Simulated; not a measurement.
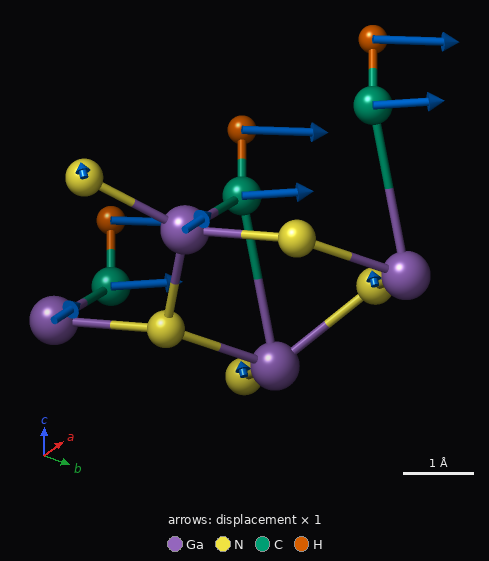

This is a constrained relaxation of a slab of composition Ga₆HCN₆ (cut from the P6_3mc phase). The starting structure is drawn; blue arrows show the displacements, at their true length.

Style: ball-and-stick. Shown: the atoms within 4.2 Å of the atom that moves most (axes of the 3 × 2 repeat of the cell, outlined in the plane, without the vacuum), from a free direction.

Case: CH put at a hollow Ga-N-N site. The slab is the (1 0 0) face of GaN with CH on it. 6 atoms are held fixed.

All numbers below come from DFT PBEsol, scalar-relativistic, plane waves, PAW.

Input
```yaml
crystal:
  lattice:
    - [3.1825784871, 0.0, 0.0]
    - [0.0, 5.1854260757, 0.0]
    - [0.0, 0.0, 26.5311189118]
  atoms:
    - { symbol: Ga, position: [0.0, 0.000805893, 0.320378497] }
    - { symbol: "N", position: [0.0, 0.624194107, 0.320378497] }
    - { symbol: Ga, position: [0.5, 0.500805893, 0.3550069375] }
    - { symbol: "N", position: [0.5, 0.124194107, 0.3550069375] }
    - { symbol: Ga, position: [0.5, 0.000805893, 0.4242638186] }
    - { symbol: "N", position: [0.5, 0.624194107, 0.4242638186] }
    - { symbol: Ga, position: [0.0, 0.4984750085, 0.4567628685] }
    - { symbol: "N", position: [0.0, 0.1231761886, 0.4577386371] }
    - { symbol: Ga, position: [0.0, 0.00415261, 0.5309453865] }
    - { symbol: "N", position: [0.0, 0.6291486216, 0.5286264557] }
    - { symbol: Ga, position: [0.5, 0.4697273512, 0.5516949933] }
    - { symbol: "N", position: [0.5, 0.1235442764, 0.5610455455] }
    - { symbol: C, position: [0.3333333333, 0.7408067497, 0.6009986286], spin: 1.0 }
    - { symbol: H, position: [0.3333333333, 0.7408067497, 0.6424593753] }
basis:
  ecutwfc: 420
kpoints:
  mp_grid: { grid: [8, 5, 1] }
hamiltonian:
  xc: pbesol
scf:
  occupations: { method: gaussian, width: 0.05 }
output:
  forces: true
  eigenvalues: true
  populations: true
magnetization:
  spin_polarized: true
relax:
  adjacent_minimum: "off"
  f_tol: 0.03
  max_steps: 70
  constraints: [{ sites: [0, 1, 2, 3, 4, 5] }]
efield:
  axis: 3
  dipole_correction: true
  ramp_width: 0.04
```

Launched with:
```bash
dft run input.yaml --threads 2 --pin off --max-ram 5120MiB --backend cpu --events-out ev --progress --plain --runs-dir out
```

Question: What happened in the run?

Answer: The atom that moves furthest is H14 (1.27 Å within the plane). By element the largest moves are H 1.27 Å, C 1.05 Å, Ga 0.66 Å, N 0.24 Å. The cell doesn't change. Among the contacts that change: N12–C13 2.312 → 1.407 Å, Ga11–N12 1.812 → 2.331 Å, Ga9–N12 1.885 → 2.016 Å, Ga9–C13 2.539 → 2.664 Å. New near contacts form, among them: N12–C13 (2.31 → 1.41 Å). Among the angles between lasting bonds that change: N10–Ga11–C13 71.4° → 96.7°, N12–Ga11–C13 127.5° → 150.8°, N10–Ga11–N12 118.5° → 100.2°. After 9 accepted moves (10 points after the start) the energy has fallen by 3.835 eV per cell of the calculation. The largest force component left free by the constraints goes from 2.9 to 0.025 eV/Å. 1 step only repeated the SCF at the same geometry. Cost: 17 min on 2 threads of Arm Neoverse V2, with other jobs on the host, peak memory 1.3 GiB.

Limits of the set-up: the periodic images lie only 3.2 Å apart, so the values are limited by the cell's size.
